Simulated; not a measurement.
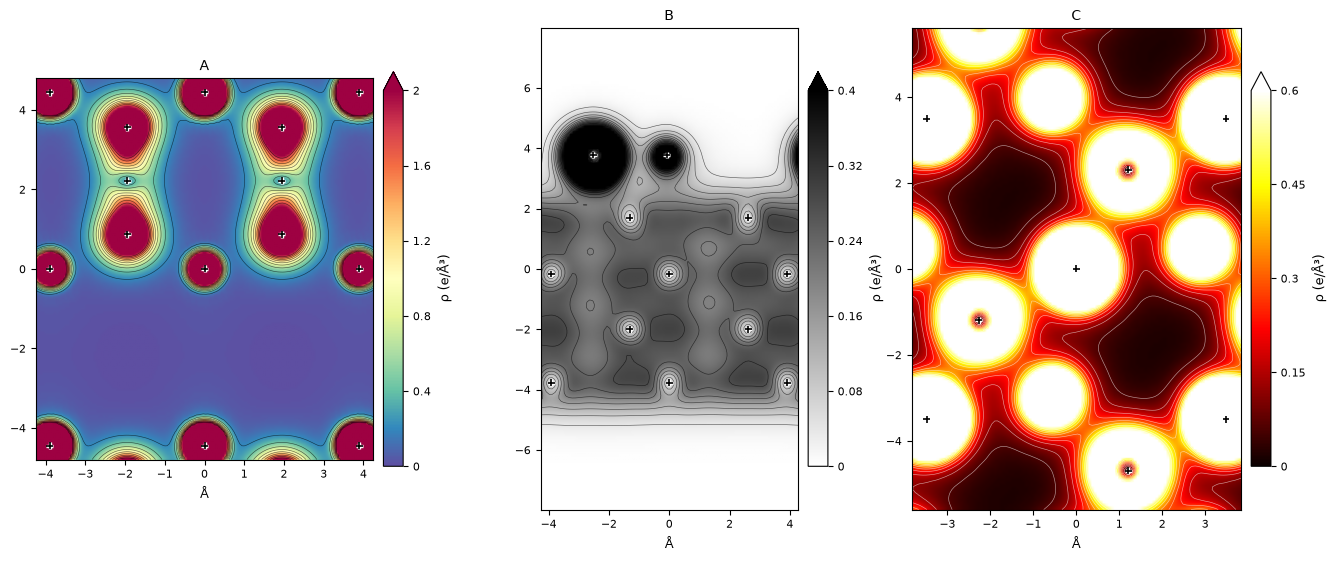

The valence electron density of 3 systems, each on a plane through atoms (crosses mark nuclei in the plane).

Level of theory: DFT PBE, scalar-relativistic, plane waves, PAW.

System 1: Ag₃SI, the (011̄) plane of the conventional cell. Space group R3.

```cif
data_structure
_symmetry_space_group_name_H-M 'P 1'
_symmetry_Int_Tables_number 1
_cell_length_a 6.9670
_cell_length_b 6.9670
_cell_length_c 8.5946
_cell_angle_alpha 90.000
_cell_angle_beta 90.000
_cell_angle_gamma 120.000
_cell_volume 361.28
loop_
_atom_site_label
_atom_site_type_symbol
_atom_site_fract_x
_atom_site_fract_y
_atom_site_fract_z
_atom_site_occupancy
Ag1 Ag 0.38820 0.12297 0.14535 1
Ag2 Ag 0.05487 0.45630 0.47868 1
Ag3 Ag 0.72153 0.78964 0.81202 1
Ag4 Ag 0.87703 0.26523 0.14535 1
Ag5 Ag 0.54370 0.59856 0.47868 1
Ag6 Ag 0.21036 0.93190 0.81202 1
Ag7 Ag 0.73477 0.61180 0.14535 1
Ag8 Ag 0.40144 0.94513 0.47868 1
Ag9 Ag 0.06810 0.27847 0.81202 1
S1 S 0.00000 0.00000 0.03674 1
S2 S 0.66667 0.33333 0.37007 1
S3 S 0.33333 0.66667 0.70341 1
I1 I 0.33333 0.66667 0.16277 1
I2 I 0.00000 0.00000 0.49611 1
I3 I 0.66667 0.33333 0.82944 1
```

System 2: LiMgBN₂, the (010) plane of the conventional cell. Space group I-4m2; a cell that goes back to a database of computed crystals (as listed there, or changed since), not necessarily the ambient phase; not relaxed (largest force 0.3 eV/Å); computed pressure about −3 GPa in this cell.

```
Li Mg B N
1.0
     3.89750    0.00000    0.00000
     0.00000    3.89750    0.00000
     0.00000    0.00000    8.89033
Li Mg B N
2 2 2 4
Direct
  0.50000 0.00000 0.25000
  0.00000 0.50000 0.75000
  0.00000 0.50000 0.25000
  0.50000 0.00000 0.75000
  0.00000 0.00000 0.50000
  0.50000 0.50000 0.00000
  0.00000 0.00000 0.65126
  0.50000 0.50000 0.15126
  0.00000 0.00000 0.34874
  0.50000 0.50000 0.84874
```

System 3: Be₁₆HCl (slab), the (110) plane of the calculation cell, a cut from vacuum to vacuum. Not relaxed (largest force 1.8 eV/Å).

```yaml
crystal:
  lattice:
    - [4.52544, 0.00000, 0.00000]
    - [-2.26272, 3.91914, 0.00000]
    - [0.00000, 0.00000, 23.47620]
  atoms:
    - { symbol: Be, position: [0.33333, 0.16667, 0.17039] }
    - { symbol: Be, position: [0.33333, 0.66667, 0.17039] }
    - { symbol: Be, position: [0.83333, 0.16667, 0.17039] }
    - { symbol: Be, position: [0.83333, 0.66667, 0.17039] }
    - { symbol: Be, position: [0.16667, 0.33333, 0.24635] }
    - { symbol: Be, position: [0.16667, 0.83333, 0.24635] }
    - { symbol: Be, position: [0.66667, 0.33333, 0.24635] }
    - { symbol: Be, position: [0.66667, 0.83333, 0.24635] }
    - { symbol: Be, position: [0.33333, 0.16667, 0.32419] }
    - { symbol: Be, position: [0.33333, 0.66667, 0.32419] }
    - { symbol: Be, position: [0.83333, 0.16667, 0.32419] }
    - { symbol: Be, position: [0.83333, 0.66667, 0.32419] }
    - { symbol: Be, position: [0.16667, 0.33333, 0.40365] }
    - { symbol: Be, position: [0.16667, 0.83333, 0.40365] }
    - { symbol: Be, position: [0.66667, 0.33333, 0.40365] }
    - { symbol: Be, position: [0.66667, 0.83333, 0.40365] }
    - { symbol: Cl, position: [0.01172, 0.48828, 0.49225] }
    - { symbol: H, position: [0.32161, 0.17839, 0.49225] }
```

Question: Which map belongs to which system?

Answer: Panel A is system 2, LiMgBN₂: the plane holds Li, Mg, B and N. B–N (1.34 Å): the density is about 2.1 e/Å³ at the midpoint. Panel B is system 3, Be₁₆HCl: the plane holds Be, Cl and H. Be–H (2.41 Å): the density is about 0.13 e/Å³ at the midpoint. Panel C is system 1, Ag₃SI: the plane holds Ag and S. Ag–S (2.57 Å): ρ at the midpoint is about 0.38 e/Å³.

Timing: 3 timed runs behind this (PBE single point; inputs of 5 to 18 atoms) took 26 s to 2.6 min of wall time each, on one thread of AMD EPYC (Zen 3) or Intel Xeon at 2.5 GHz (Skylake/Cascade Lake). Launch command of the longest: `dft run input.yaml --threads 1 --pin off --max-ram 2048MiB --backend cpu --events-out ev --progress --plain --runs-dir out`. The hosts were shared, so the times are rough. The program was a development build.
